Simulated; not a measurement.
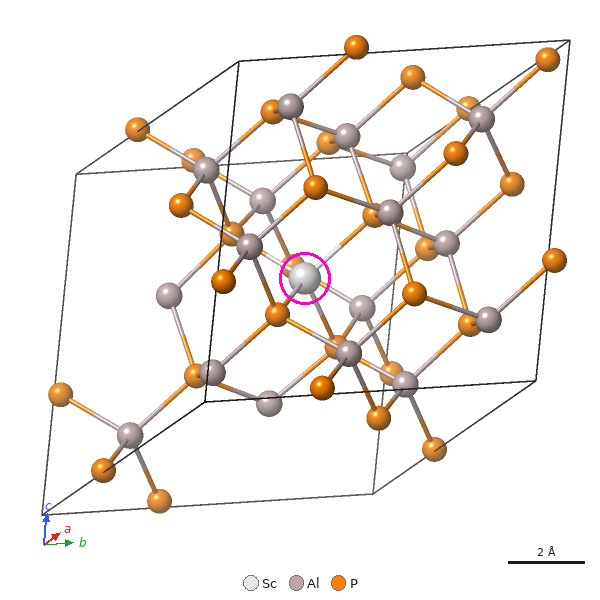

Drawn in the ball-and-stick manner and seen from a general direction. The parallelepiped is the supercell. The host is AlP, in a cell of 36 sites, and the cell is neutral. A ring marks the defect's site.

Question: What kind of defect was put in?

Answer: Scandium on an aluminium site (a substitutional impurity). It is bonded to four P in a tetrahedral arrangement at about 2.5 Å.

The atoms were relaxed in the host's cell with the program, DFT PBE, scalar-relativistic, plane waves, PAW.

Run time: the PBE relaxation behind this (36 atoms in its input) needed 58 s of wall time on 4 threads of Arm Neoverse V2, with a peak memory of 1.8 GiB. The machine was shared, so the time is rough. The program was a development build.
